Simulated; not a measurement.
Here is a crystal structure:

```
Al Ga Si P
1.0
    -7.79215    0.00000   -5.50200
     7.79215    0.00000   -5.50200
     0.00000   -7.79215    5.50200
Al Ga Si P
8 8 1 15
Cartesian
  -2.0169 -1.9480 -8.1739
  -1.9489 -5.8319 2.7355
  1.9412 -1.9480 -2.7478
  2.0169 -1.9480 -8.1739
  1.9489 -5.8319 2.7355
  1.9489 -5.8563 -2.7665
  -1.9412 -1.9480 -2.7478
  -1.9489 -5.8563 -2.7665
  -3.8801 -3.9070 0.0091
  -3.9120 -7.7812 0.0091
  0.0000 -3.8855 -5.4988
  0.0000 -3.9400 -0.0421
  0.0000 -0.0105 -5.4988
  0.0000 -7.7482 5.4599
  3.8801 -3.9070 0.0091
  3.9120 -7.7812 0.0091
  0.0000 -1.9480 1.3537
  0.0000 -5.8552 1.3769
  3.8936 -1.9480 -4.1367
  -3.8936 -1.9480 -4.1367
  -3.8961 -5.8441 -4.1195
  3.8961 -5.8441 -4.1195
  0.0000 -1.9480 -4.1229
  0.0000 -5.8331 -4.1251
  5.8399 -3.9150 -1.3593
  -1.9626 -7.7821 4.1003
  1.9626 -3.9061 -1.4017
  -5.8399 -3.9150 -1.3593
  1.9626 -7.7821 4.1003
  1.9522 -7.7732 -1.3593
  -1.9626 -3.9061 -1.4017
  -1.9522 -7.7732 -1.3593
```

> Describe what this structure looks like.

The solid is Al₈Ga₈SiP₁₅. The lattice is face-centred orthorhombic and the space group Fmm2 (No. 42). The cell comprises 1 formula unit: 8 Al, 8 Ga, 1 Si, 15 P. Each Si has two Al and two Ga in a tetrahedral arrangement (2.50 Å to Al, 2.43 Å to Ga). Around each P lie two Al and two Ga in a tetrahedral arrangement (2.37 to 2.40 Å to Al, 2.37 to 2.39 Å to Ga). Al takes three kinds of site: two a cell with three P and one Si in a tetrahedral arrangement (2.37 to 2.38 Å to P, 2.50 Å to Si); four a cell with four P in a tetrahedral arrangement at 2.37 to 2.38 Å; two a cell with four P in a tetrahedral arrangement at 2.38 to 2.40 Å. Ga takes three kinds of site: four a cell with four P in a tetrahedral arrangement at 2.37 to 2.39 Å; two a cell with four P in a tetrahedral arrangement at 2.38 Å; two a cell with three P and one Si in a tetrahedral arrangement (2.39 Å to P, 2.43 Å to Si). The bonds build a three-dimensional framework.

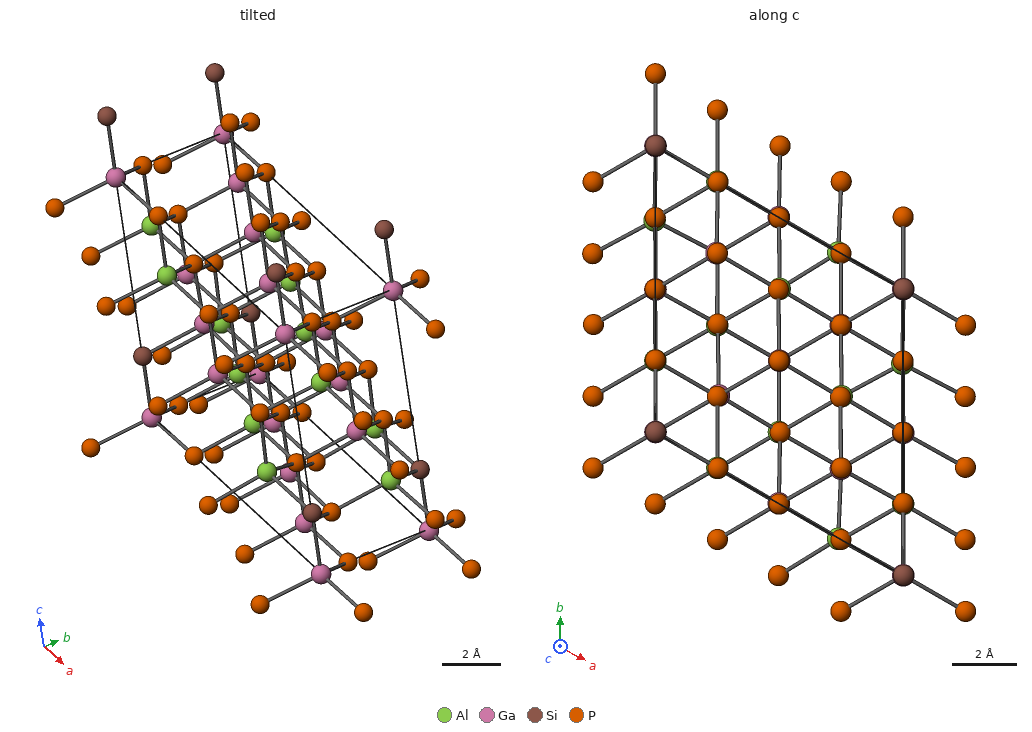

An orthographic ball-and-stick view of the structure, slightly off an axis and along the c axis. Thin lines show the simulation cell, with boundary atoms drawn in all their periodic places. Some atoms of the next cells are drawn as well.

The cell started as a structure listed in the Materials Project, repeated into a supercell with a point defect put in. The atoms were relaxed in a fixed cell with DFT PBE, scalar-relativistic, plane waves, PAW.

Time and hardware: a run of the PBE relaxation behind this (32 atoms in its input) took 48 s of wall time on 4 threads of Arm Neoverse V2, with a peak memory of 1.5 GiB. Launch command: `dft run input.yaml --threads 4 --pin off --max-ram 6144MiB --backend cpu --events-out ev --progress --plain --runs-dir out`. The host was shared with other jobs. The program was a development build.
